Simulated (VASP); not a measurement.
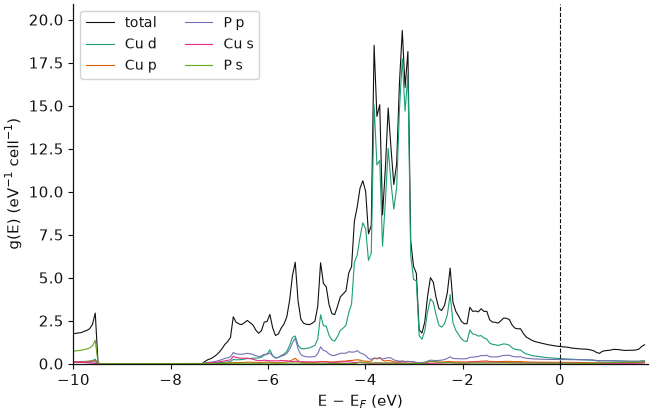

Density of states of LiCu₂P₂, space group I4/mmm (No. 139), 5 atoms in the primitive cell (a = 3.887 Å, c = 9.550 Å (tetragonal axes)). Level of theory: revPBE with dDsC dispersion, VASP PAW PBE potentials, release 64 (Cu, P, Li_sv), no spin polarisation, no spin-orbit coupling, 10×10×10 k mesh in the self-consistent step, 520 eV cutoff, Fermi-Dirac smearing of 0.02 eV; code VASP. Energies are counted from the Fermi level. The partial curves are projected inside the PAW spheres; the rest of the total lies in parts that aren't drawn and between the spheres.

It is a metal. The density of states at the Fermi level is about 1 per eV and cell (mean within 0.25 eV), or 0.2 per atom. By projected weight, the states within 0.3 eV of the Fermi level are Cu d (45 %) and P p (36 %). The tallest peak in the window is at −3.2 eV; by projected weight it is Cu d almost alone (inside the spheres).

The density of states was taken on a 15×15×15 mesh with the tetrahedron method. The PAW data sets were made with another functional.

Timing: the VASP run behind this (5 atoms in its input) needed 39 min (wall time) on one MPI rank of Intel Xeon Platinum 8259CL (Skylake/Cascade Lake). The command was `mpirun -np 1 vasp_std > vasp.out`. The host was shared with other jobs.
